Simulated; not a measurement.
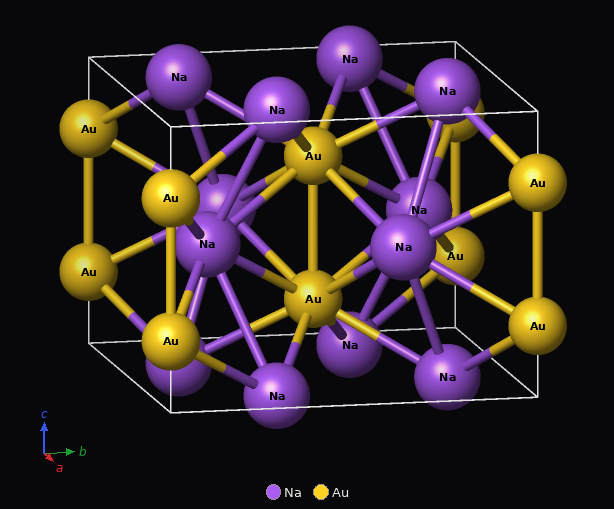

This ball-and-stick model is shown slightly off an axis. The conventional unit cell is outlined; an atom on or near a face, edge or corner is repeated at each equivalent position. Cell: a = 7.36 Å, b = 7.36 Å, c = 5.70 Å, α = 90.00°, β = 90.00°, γ = 90.00°.

Source of the structure: a structure as deposited in the Crystallography Open Database. Earlier steps of the study may have refined or changed the cell and positions. It went into a calculation with the program.

Summary of the structure:

Chemical formula Na₂Au. Symmetry: I4/mcm (No. 140), body-centred tetragonal lattice. Atoms per cell: 12 (8 Na, 4 Au). The neighbours of Na are four Au and two Na (about 3.1 Å to Au, 3.3 Å to Na). Around each Au lie eight Na and two Au (about 3.1 Å to Na, 2.9 Å to Au). The bonds build a three-dimensional framework.

The numbers come from an electronic-structure code, DFT PBEsol, scalar-relativistic, plane waves, PAW, using a kinetic-energy cutoff of 420 eV, k-points about 0.17 Å⁻¹ apart, Gaussian smearing of 0.1 eV, no spin polarisation.

Metal or not?

No gap: in this calculation bands cross the Fermi level.

How are the electrons shared out in a Bader analysis?

Na +0.67 e; Au -1.34 e.

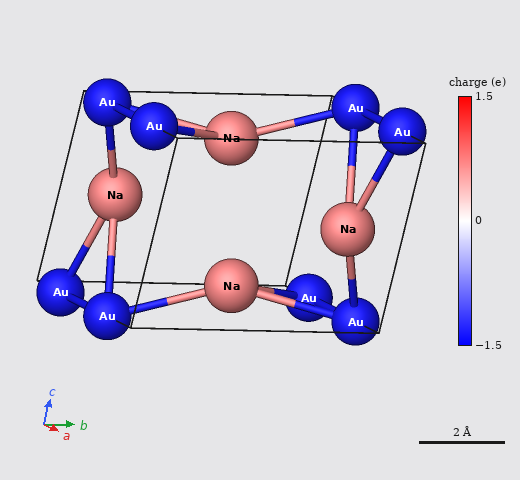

The atoms coloured by those charges. The run's cell of 6 atoms is drawn in a reduced setting, so axes and origin can differ from the first picture.

Are forces and stress small enough to call this relaxed?

No. The largest force is 0.04 eV/Å, on Na. The pressure is -1.4 GPa, so the cell would contract. The stress isn't hydrostatic: its largest component is 2.1 GPa in size.

A run of the PBEsol single point behind this (6 atoms in its input) took 49 s of wall time on one thread of AMD EPYC 9R45 (Zen 5), with a peak memory of 0.99 GiB. Launch command: `dft run input.yaml --threads 1 --pin off --max-ram 2560MiB --backend cpu --events-out ev --progress --plain --runs-dir out`. The host was shared, and the program was a development build.
